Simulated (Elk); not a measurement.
System: cubic perovskite-type CsSnBr₃, space group Pm-3m (No. 221), 5 atoms in the cell.

Space group Pm-3m (No. 221). a = 5.839 Å, b = 5.839 Å, c = 5.839 Å, α = 90.00°, β = 90.00°, γ = 90.00°
```json
{"atom": "Cs", "site": "1a", "symmetry": "m-3m", "x": "0.0000", "y": "0.0000", "z": "0.0000"}
{"atom": "Sn", "site": "1b", "symmetry": "m-3m", "x": "0.5000", "y": "0.5000", "z": "0.5000"}
{"atom": "Br", "site": "3c", "symmetry": "4/mm.m", "x": "0.0000", "y": "0.5000", "z": "0.5000"}
```

Method: TB-mBJ, all-electron APW+lo, no spin polarisation, no spin-orbit coupling, 5×5×5 k mesh (Elk 11.2.3 (patched build)).

What does the calculation give for the electronic structure? The path is Γ–X–M–Γ–R–X.

The bands leave a gap. The gap along this path is 0.95 eV and direct: both edges lie at R. The top valence level at R is a single band, not degenerate (spin aside). The top valence band spans 3.4 eV and the lowest conduction band 3.1 eV. The direct gaps are 4.02 eV at X, 0.95 eV at R and 7.04 eV at Γ.

This is a model potential without an energy functional, so only levels have meaning. Spin-orbit coupling is left out, which matters for Sn and Br. The cell is a database's computed one.

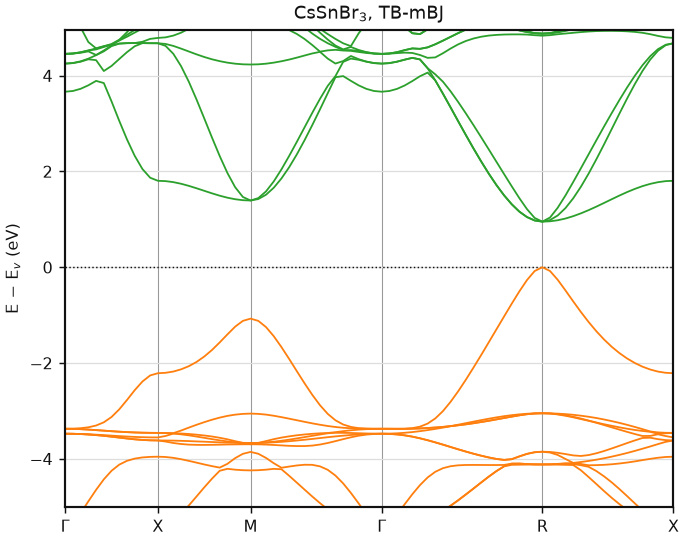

Band structure. Energies are counted from the top of the valence band.

The TB-mBJ band structure behind this (5 atoms in its input) took 5.5 min on 8 threads of Intel Xeon at 2.5 GHz (Skylake/Cascade Lake). Command: `OMP_NUM_THREADS=8 elk`. The host was shared with other jobs.
